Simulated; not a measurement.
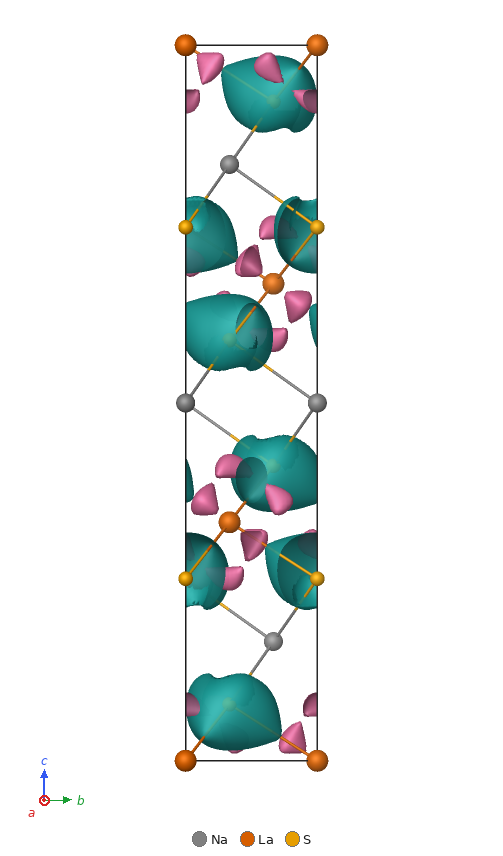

Figure. NaLaS$_{2}$. Bonding charge density, ρ(crystal) − Σ ρ(neutral atoms): teal surfaces at +0.03 and pink ones at −0.03 e/Å³, in the conventional cell seen along the a axis (the regions close to the nuclei are left out). Cores are masked to 1.0 Å (Na), 1.0 Å (La) and 0.7 Å (S).

Space group R-3m. The cell comes from a database of computed structures, not from a measurement.

Computed with DFT PBE, scalar-relativistic, plane waves, PAW.

In a PAW calculation such maps are meaningful between the atoms, not at the nuclei.

```xyz
12
Lattice="4.2170 0.0000 0.0000 -2.1085 3.6521 0.0000 0.0000 0.0000 19.8515" Properties=species:S:1:pos:R:3 pbc="T T T"
Na    2.1085    1.2173   16.5428
Na    0.0000    0.0000    9.9257
Na    0.0000    2.4347    3.3086
La    2.1085    1.2173    6.6171
La    0.0000    2.4347   13.2344
La    0.0000    0.0000    0.0000
S     0.0000    0.0000   14.8018
S     2.1085    1.2173    1.5677
S     0.0000    2.4347    8.1848
S     2.1085    1.2173   11.6667
S     0.0000    2.4347   18.2838
S     0.0000    0.0000    5.0496
```

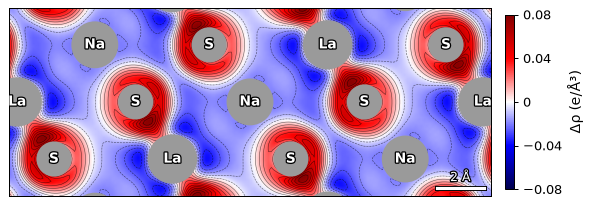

Second picture: a map on the (110) plane of the conventional cell, with grey discs over the atomic cores.

> Describe the bonding charge.

La–S (2.90 Å): Δρ is +0.05 e/Å³ at the midpoint. Na–S (2.99 Å): Δρ is +0.010 e/Å³ at the midpoint, so little or no bond charge builds up halfway. Over the whole cell, outside the masked cores, the largest gain, 0.08 e/Å³, lies 1.0 Å from a sulfur nucleus, and the largest loss, 0.04 e/Å³, lies 1.4 Å from a lanthanum nucleus. The rearranged charge, half the integral of |Δρ|, is about 0.23 e an atom. Bader charges: Na +0.85, La +1.83 and S −1.34 e.

Cost: the run behind this (4 atoms in its input) took 76 s on one thread of Arm Neoverse N1, with a peak memory of 0.56 GiB. The command was `dft run input.yaml --threads 1 --pin off --max-ram 3072MiB --backend cpu --events-out ev --progress --plain --runs-dir out`. The host was shared, and the program was a development build.
